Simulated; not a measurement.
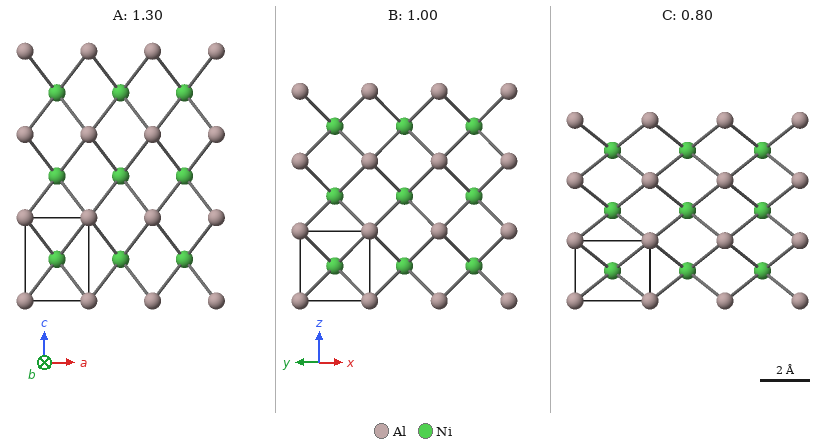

Solid AlNi (P4/mmm): the ratio of the cell's length along z to its lengths across, counted as 1 for the reference, is changed at fixed volume (a c/a path), with the atoms kept at their fractional coordinates. x, y and z are the Cartesian axes of the input. Style: ball-and-stick. Shown: the cell of the calculation, repeated 3 × 2 × 3 with one cell outlined, along the b axis.

All numbers below come from DFT PBE, scalar-relativistic, plane waves, PAW. Set-up: plane-wave cutoff 420 eV; k-point mesh 22 × 22 × 22; occupations gaussian; smearing width 0.15 eV; no spin polarisation. Energies (free energies at the smearing named) are counted from the relaxed crystal.

Question: Order these geometries by energy, lowest first.

Answer: Lowest first: B (the relative ratio 1.00, 0.0 meV/atom), A (the relative ratio 1.30, 83.5 meV/atom), C (the relative ratio 0.80, 143.8 meV/atom). Over the whole scan: of the computed points the lowest is at the relative ratio 1.00, 0.0 meV/atom. The distortion keeps the space group P4/mmm. At the relative ratio 1.30 the cell of the drawing goes a 2.889 → 2.647 Å, b 2.889 → 2.647 Å, c 2.901 → 3.456 Å.

Run times: 9 of the runs behind this (PBE single point; inputs of 2 atoms) took 12 to 19 s of wall time each (median 14 s), on one thread of AMD EPYC 7R43 (Zen 3). Launch command: `dft run input.yaml --threads 1 --pin off --max-ram 2560MiB --backend cpu --events-out ev --progress --plain --runs-dir out`. The hosts were shared with other jobs. The program was a development build.
